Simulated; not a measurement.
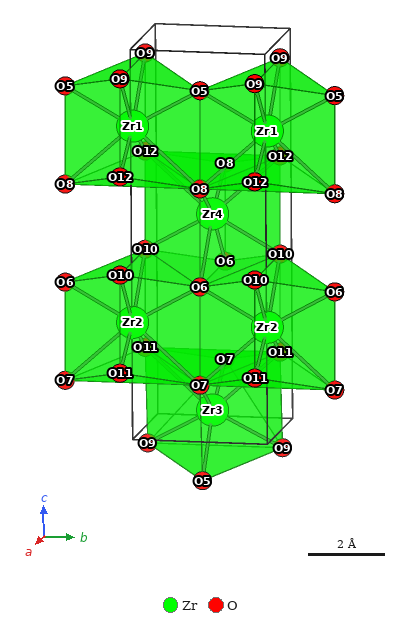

Figure 1. The structure (polyhedral view of the cell of the calculation, seen slightly off an axis; polyhedra are completed across the faces of the cell; atoms are numbered from 1 in the order of the input). An atom can appear more than once, as a periodic image.

# Two runs on ZrO2

System: ZrO2 (Pm, 12 atoms in the cell).
Method of run A: DFT PBE, scalar-relativistic, plane waves, PAW, no spin polarisation.

The structure derives from an entry of the Crystallography Open Database. Text and figures count atoms from 1; the logs count them from 0 in places.

### The input, run A
```yaml
crystal:
  lattice:
    - [-3.6210708598, 0.0, 0.0]
    - [0.0, -3.6210708598, 0.0]
    - [-0.362107086, 0.0, 10.5649169679]
  atoms:
    - { symbol: Zr, position: [0.92018, 0.0, 0.7982] }
    - { symbol: Zr, position: [0.97018, 0.0, 0.2982] }
    - { symbol: Zr, position: [0.49518, 0.5, 0.0482] }
    - { symbol: Zr, position: [0.44518, 0.5, 0.5482] }
    - { symbol: O, position: [-0.0894594066, 0.5, 0.8945940657] }
    - { symbol: O, position: [-0.0394594066, 0.5, 0.3945940657] }
    - { symbol: O, position: [0.9855405934, 0.5, 0.1445940657] }
    - { symbol: O, position: [0.9355405934, 0.5, 0.6445940657] }
    - { symbol: O, position: [0.4048194066, 0.0, 0.9518059343] }
    - { symbol: O, position: [0.4548194066, 0.0, 0.4518059343] }
    - { symbol: O, position: [0.4798194066, 1.0, 0.2018059343] }
    - { symbol: O, position: [0.4298194066, 1.0, 0.7018059343] }
basis:
  ecutwfc: 420
kpoints:
  mp_grid: { grid: [6, 6, 2] }
hamiltonian:
  xc: pbe
scf:
  occupations: { method: gaussian, width: 0.05 }
output:
  forces: true
  stress: true
  eigenvalues: true
```

Launched with:
```bash
dft run input.yaml --threads 2 --pin off --max-ram 5120MiB --backend cpu --events-out ev --progress --plain --runs-dir out
```

Hardware: 2 threads of Arm Neoverse V2, 24 GiB of memory available, shared host.

### Output, shortened to warnings, some set-up lines, iterations and results (run A)
```
Basis set: ecut = 420 eV, 2697 PW (Γ), exchange–correlation on 50×50×144 points (8 copies of the dense FFT grid, shifted against one another)
Symmetry: 2 space group operations
k-points: 32 of 72 (time reversal used)
Initial density: superposition of atomic densities (neutral atoms: chi_scale 0, normalization atom), corrected by the library's trained network
[...]
SCF iter   1: F=—  HF=-21295.624993 eV  |F-HF|=—  |Δ(HF+E_count)|=         —  Δρ=3.13e-3  dr2=4.11e-3  ethr=1.77e-3  ⟨swp⟩=5.9  Hψ=7441  notcnv=0
SCF iter   2: F=—  HF=-21295.624583 eV  |F-HF|=—  |Δ(HF+E_count)|=   4.10e-4  Δρ=1.63e-3  dr2=1.03e-3  ethr=4.28e-6  ⟨swp⟩=2.0  Hψ=3633  notcnv=0  defer=6
SCF iter   3: F=—  HF=-21295.625206 eV  |F-HF|=—  |Δ(HF+E_count)|=   6.23e-4  Δρ=3.71e-4  dr2=1.46e-4  ethr=1.07e-6  ⟨swp⟩=2.0  Hψ=2811  notcnv=0
SCF iter   4: F=—  HF=-21295.625198 eV  |F-HF|=—  |Δ(HF+E_count)|=   7.19e-6  Δρ=1.11e-4  dr2=1.16e-5  ethr=1.52e-7  ⟨swp⟩=2.0  Hψ=2806  notcnv=0
SCF iter   5: F=—  HF=-21295.625416 eV  |F-HF|=—  |Δ(HF+E_count)|=   2.18e-4  Δρ=2.73e-5  dr2=8.77e-7  ethr=1.21e-8  ⟨swp⟩=2.0  Hψ=2754  notcnv=0
SCF iter   6: F=—  HF=-21295.625417 eV  |F-HF|=—  |Δ(HF+E_count)|=   8.55e-7  Δρ=1.47e-5  dr2=2.51e-7  ethr=9.13e-10  ⟨swp⟩=2.0  Hψ=2815  notcnv=0
SCF iter   7: F=-21295.625417 eV  HF=-21295.625417 eV  |F-HF|=2.98e-9  |Δ(HF+E_count)|=   2.07e-8  Δρ=6.12e-6  dr2=4.62e-8  ethr=1.04e-10  ⟨swp⟩=4.8  Hψ=6421  notcnv=0
SCF 1 converged in 7 iterations: F = -21295.625417 eV  dr2 = 4.62e-8
SCF converged after 7 iterations
Free energy (F): -21295.625417 eV
Harris-Foulkes:  -21295.625417 eV  (|F-HF|=2.98e-9)
Internal energy: -21295.625417 eV  (E = F + TS)
E sigma→0 (E₀):  -21295.625417 eV
Fermi energy:    12.760704 eV
--- Per-component energies (eV) ---
  E_band       = -325.763027
  E_kinetic    = 2745.046767
  E_local      = -4787.246060  (includes V_loc(G=0)·N_el)
  E_nonlocal   = 686.039538
  E_hartree    = 1579.439819
  E_xc         = -1245.952910
  E_vxc        = -1528.687180  (∫ρ·V_xc dr)
  E_paw        = -13075.346151  (= ΣΔE_a)
  E_vpaw       = -599.822690  (= ΣTr[D̂ρ^β])
  E_aug_tail   = 0.020089  (compensation charges beyond the density's cutoff)
  E_ewald      = -7197.626509
  E_smearing   = -0.000000  (= −TS)
  E_closure    = -0.000000  (closes the sum)
  Σ components = -21295.625417   (vs F -21295.625417, Δ=0.00e0)
--- Forces (eV/Å), atoms counted from 1 ---
  atom   1  Zr    -0.04765442    -0.00000000    -0.07576109
  atom   2  Zr    -0.01132976    -0.00000000    -0.08638272
  atom   3  Zr     0.14466446     0.00000000     0.34881768
  atom   4  Zr     0.00042414    -0.00000000    -0.03832217
  atom   5  O      0.09594583    -0.00000000    -0.36043353
  atom   6  O      0.00174270     0.00000000     0.03104888
  atom   7  O      0.51284123     0.00000000     0.01415976
  atom   8  O     -0.01429916     0.00000000     0.05885924
  atom   9  O     -0.54006726     0.00000000     0.21719982
  atom  10  O     -0.00082477     0.00000000     0.01081517
  atom  11  O     -0.12331748    -0.00000000    -0.09949783
  atom  12  O     -0.01809834    -0.00000000    -0.02047441
  max |Σ_I F_I| component: 2.88e-5 eV/Å
--- Stress (GPa, compression-positive) ---
        1.084429       0.000000       1.085319
        0.000000      -0.377513       0.000000
        1.085319       0.000000       0.184035
  P = ⅓ Tr σ = 0.2970 GPa (2.970 kbar)
```

For run B the input was changed thus:
```diff
+  ecutrho_ratio: 8
+  mixing: { algorithm: broyden, beta: 0.2 }
```

Predict how the results change.

The energy doesn't change within 0.01 meV per atom. The SCF takes 8 iterations against 7.

### Output, shortened to warnings, some set-up lines, iterations and results (run B)
```
Basis set: ecut = 420 eV, 2697 PW (Γ), exchange–correlation on 72×72×200 points (8 copies of the dense FFT grid, shifted against one another)
Symmetry: 2 space group operations
k-points: 32 of 72 (time reversal used)
Initial density: superposition of atomic densities (neutral atoms: chi_scale 0, normalization atom), corrected by the library's trained network
[...]
SCF iter   1: F=—  HF=-21295.625412 eV  |F-HF|=—  |Δ(HF+E_count)|=         —  Δρ=3.15e-3  dr2=4.11e-3  ethr=1.77e-3  ⟨swp⟩=5.9  Hψ=7441  notcnv=0
SCF iter   2: F=—  HF=-21295.624613 eV  |F-HF|=—  |Δ(HF+E_count)|=   7.99e-4  Δρ=2.53e-3  dr2=2.59e-3  ethr=4.28e-6  ⟨swp⟩=2.2  Hψ=3513  notcnv=0  defer=4  κ⁻¹=1.0e0(r=1)
SCF iter   3: F=—  HF=-21295.625329 eV  |F-HF|=—  |Δ(HF+E_count)|=   7.15e-4  Δρ=5.21e-4  dr2=1.75e-4  ethr=2.70e-6  ⟨swp⟩=2.0  Hψ=2559  notcnv=0  κ⁻¹=3.2e-3(r=2)
SCF iter   4: F=—  HF=-21295.625397 eV  |F-HF|=—  |Δ(HF+E_count)|=   6.84e-5  Δρ=3.20e-4  dr2=7.12e-5  ethr=1.82e-7  ⟨swp⟩=1.9  Hψ=2679  notcnv=0  κ⁻¹=3.0e-3(r=3)
SCF iter   5: F=—  HF=-21295.625450 eV  |F-HF|=—  |Δ(HF+E_count)|=   5.29e-5  Δρ=1.42e-4  dr2=1.66e-5  ethr=7.41e-8  ⟨swp⟩=2.0  Hψ=2502  notcnv=0  κ⁻¹=3.1e-4(r=4)
SCF iter   6: F=—  HF=-21295.625461 eV  |F-HF|=—  |Δ(HF+E_count)|=   1.14e-5  Δρ=4.56e-5  dr2=1.34e-6  ethr=1.73e-8  ⟨swp⟩=2.6  Hψ=3136  notcnv=0  κ⁻¹=5.6e-6(r=5)
SCF iter   7: F=—  HF=-21295.625462 eV  |F-HF|=—  |Δ(HF+E_count)|=   4.71e-7  Δρ=2.70e-5  dr2=6.74e-7  ethr=1.40e-9  ⟨swp⟩=1.3  Hψ=1805  notcnv=0  κ⁻¹=5.2e-6(r=6)
SCF iter   8: F=-21295.625462 eV  HF=-21295.625462 eV  |F-HF|=5.04e-8  |Δ(HF+E_count)|=   4.91e-7  Δρ=9.91e-6  dr2=8.73e-8  ethr=1.04e-10  ⟨swp⟩=3.0  Hψ=6842  notcnv=0
SCF 1 converged in 8 iterations: F = -21295.625462 eV  dr2 = 8.73e-8
SCF converged after 8 iterations
Stability not checked: this state was not tested for a lower state beside it, because the mixer in use, unlike msr1, does not test its closes by its own steps (another_mixer; see scf.mixing.algorithm and scf.lower_state_search)
Free energy (F): -21295.625462 eV
Harris-Foulkes:  -21295.625462 eV  (|F-HF|=5.04e-8)
Internal energy: -21295.625462 eV  (E = F + TS)
E sigma→0 (E₀):  -21295.625462 eV
Fermi energy:    12.760734 eV
--- Per-component energies (eV) ---
  E_band       = -325.759590
  E_kinetic    = 2745.045759
  E_local      = -4787.223956  (includes V_loc(G=0)·N_el)
  E_nonlocal   = 686.038810
  E_hartree    = 1579.437966
  E_xc         = -1245.952903
  E_vxc        = -1528.687008  (∫ρ·V_xc dr)
  E_paw        = -13075.345724  (= ΣΔE_a)
  E_vpaw       = -599.822142  (= ΣTr[D̂ρ^β])
  E_aug_tail   = 0.001094  (compensation charges beyond the density's cutoff)
  E_ewald      = -7197.626509
  E_smearing   = -0.000000  (= −TS)
  E_closure    = 0.000000  (closes the sum)
  Σ components = -21295.625462   (vs F -21295.625462, Δ=0.00e0)
--- Forces (eV/Å), atoms counted from 1 ---
  atom   1  Zr    -0.04767689    -0.00000000    -0.07578493
  atom   2  Zr    -0.01134382    -0.00000000    -0.08637596
  atom   3  Zr     0.14466925     0.00000000     0.34885520
  atom   4  Zr     0.00042637    -0.00000000    -0.03831813
  atom   5  O      0.09593202    -0.00000000    -0.36041127
  atom   6  O      0.00174374     0.00000000     0.03106431
  atom   7  O      0.51282214     0.00000000     0.01418257
  atom   8  O     -0.01429873     0.00000000     0.05889236
  atom   9  O     -0.54004907     0.00000000     0.21716926
  atom  10  O     -0.00082342     0.00000000     0.01080057
  atom  11  O     -0.12331019    -0.00000000    -0.09950903
  atom  12  O     -0.01808732    -0.00000000    -0.02050703
  max |Σ_I F_I| component: 5.79e-5 eV/Å
--- Stress (GPa, compression-positive) ---
        1.084585       0.000000       1.085266
        0.000000      -0.377327       0.000000
        1.085267       0.000000       0.183969
  P = ⅓ Tr σ = 0.2971 GPa (2.971 kbar)
```

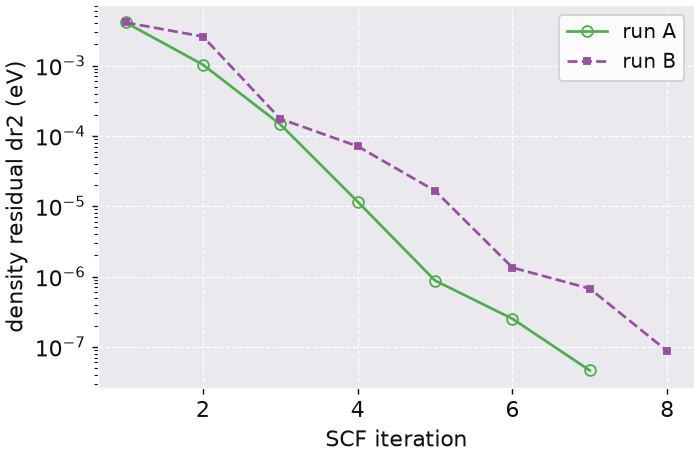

Figure 2. Convergence of the two runs: density residual dr2 against the SCF iteration. Run A takes 7 iterations in all, and run B takes 8.

### The two runs side by side

| quantity | run A | run B |
| --- | --- | --- |
| outcome | converged | converged |
| free energy per atom (eV) | −1774.6355 | −1774.6355 |
| gap on the mesh (eV) | 4.07 | 4.07 |
| pressure (GPa) | 0.30 | 0.30 |
| largest force (eV/Å) | 0.582 | 0.582 |
| SCF iterations | 7 | 8 |
| irreducible k-points | 32 | 32 |
| plane waves at Γ | 2697 | 2697 |
| wall time (shared host) | 9.2 s | 10 s |
